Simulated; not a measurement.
Consider V$_{2}$O$_{5}$.

Input

```
crystal:
  lattice:
    - [1.7689253, -5.02464511, 0.0]
    - [1.7689253, 5.02464511, 0.0]
    - [0.0, 0.0, 11.44292883]
  atoms:
    - { symbol: V, position: [0.7040038, 0.2959962, 0.60432887] }
    - { symbol: V, position: [0.2959962, 0.7040038, 0.39567113] }
    - { symbol: V, position: [0.2959962, 0.7040038, 0.10432887] }
    - { symbol: V, position: [0.7040038, 0.2959962, 0.89567113] }
    - { symbol: O, position: [0.76771349, 0.23228651, 0.75] }
    - { symbol: O, position: [0.54695019, 0.45304981, 0.61851941] }
    - { symbol: O, position: [0.25025126, 0.74974874, 0.56816224] }
    - { symbol: O, position: [0.74974874, 0.25025126, 0.43183776] }
    - { symbol: O, position: [0.45304981, 0.54695019, 0.38148059] }
    - { symbol: O, position: [0.23228651, 0.76771349, 0.25] }
    - { symbol: O, position: [0.45304981, 0.54695019, 0.11851941] }
    - { symbol: O, position: [0.54695019, 0.45304981, 0.88148059] }
    - { symbol: O, position: [0.74974874, 0.25025126, 0.06816224] }
    - { symbol: O, position: [0.25025126, 0.74974874, 0.93183776] }
kpoints:
  mp_grid: { grid: [6, 6, 2] }
scf:
  occupations: { method: fermi_dirac, width: 0.02 }
hamiltonian:
  xc: r2scan
  pseudopotentials: { kind: paw }
output:
  forces: true
  stress: true
  populations: true
  efg:
    quadrupole_moments_barn: { V: -0.052, O: -0.02558 }
    contact_densities: true
  write_density: true
  write_potential: true
  elf: true
  volumetric_format: npy
```

Run with:

```sh
dft run input.yaml --threads 1 --pin off --max-ram 2560MiB --backend cpu --events-out ev --progress --plain --runs-dir out
```

Below, planes, directions and counts refer to the conventional cell (a = 3.54 Å, b = 10.05 Å, c = 11.44 Å, α = 90.00°, β = 90.00°, γ = 90.00°).

Space group Cmcm; a cell that goes back to a database of computed crystals (as listed there, or changed since), not necessarily the ambient phase; not relaxed (largest force 1.2 eV/Å); computed pressure about −3 GPa in this cell; computed without spin polarisation.

These are results of DFT, r2SCAN, plane-wave PAW, default files, scalar-relativistic, not measurements.

Question: What will maps of the valence pseudo-density and electron localisation function show?

Answer: V–O (1.59 Å): ρ is about 2 e/Å³ halfway; the ELF peaks at about 0.75 in the valence shell of O, 0.5 Å from its nucleus, and is about 0.35 at the midpoint.
V–O (1.79 Å): the density is about 1.1 e/Å³ at the midpoint; the ELF peaks at about 0.80 in the valence shell of O, 0.6 Å from its nucleus, and is about 0.25 at the midpoint (no shared electron pair shows on this line).

Question: Metal or insulator at this level of theory?

Answer: It is gapped, with a Kohn–Sham gap of 2.5 eV at the computed k-points, an upper bound to the gap of this method.

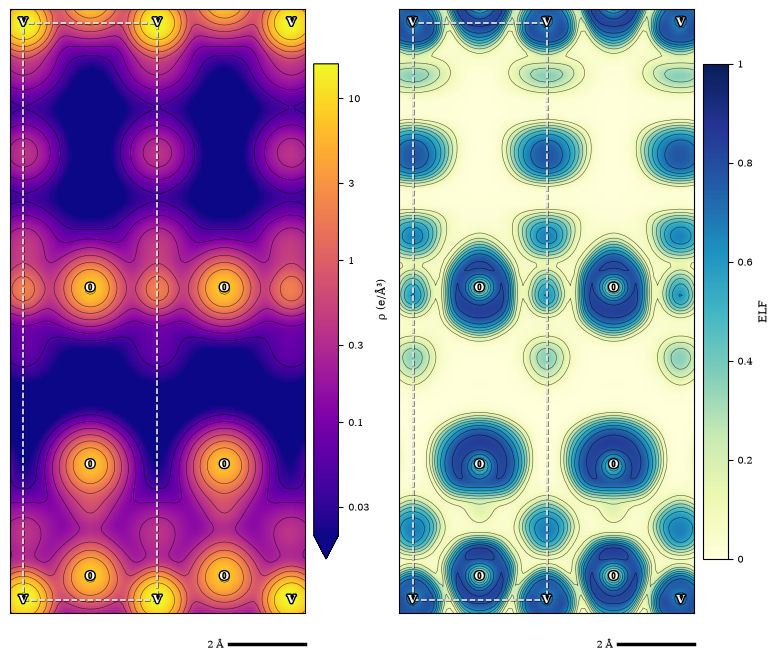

Computed valence pseudo-density and electron localisation function on the (011) plane of the conventional cell, in this order. Atoms just off the plane (V, 0.7 Å away and O, 0.9 Å away) can leave unmarked features too.

The run behind this (14 atoms in its input) took 73 s of wall time on one thread of Arm Neoverse V2. The host was shared with other jobs. The program was a development build.
